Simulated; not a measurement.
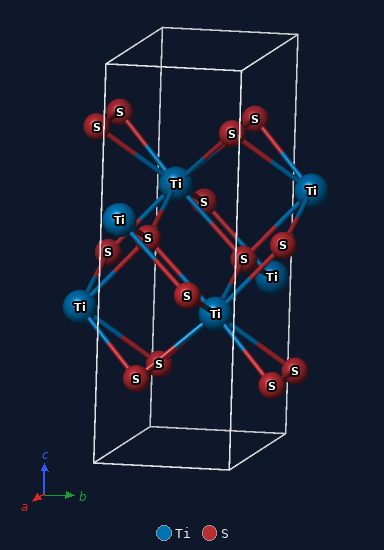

Crystal structure, ball-and-stick style, seen slightly off an axis. One conventional unit cell is outlined, and atoms on its boundary appear in each equivalent place. Bonds that leave the box are completed with the atoms at their other ends.

Sticks join S–S up to 2.44 Å, S–Ti up to 3.14 Å (cut-off distances).

The composition is TiS3.

**What surrounds each Ti atom?**

Eight S. Some metal-metal contacts may not be counted.

**In how many dimensions do the bonds extend?**

The contacts within bonding distance build TiS3 layers parallel to (001).

The structure comes from a measured structure from the Crystallography Open Database. Earlier steps of the study, as a rule a relaxation of our own, may have changed the cell and positions, so they can lie some per cent off the listed ones. The program was used for an electronic-structure calculation on it.

The PBE single point behind this (8 atoms in its input) took 2.7 min of wall time on one thread of Intel Xeon Platinum 8488C (Sapphire Rapids), with a peak memory of 1.2 GiB. The host was shared, so the time is rough. The program was a development build.
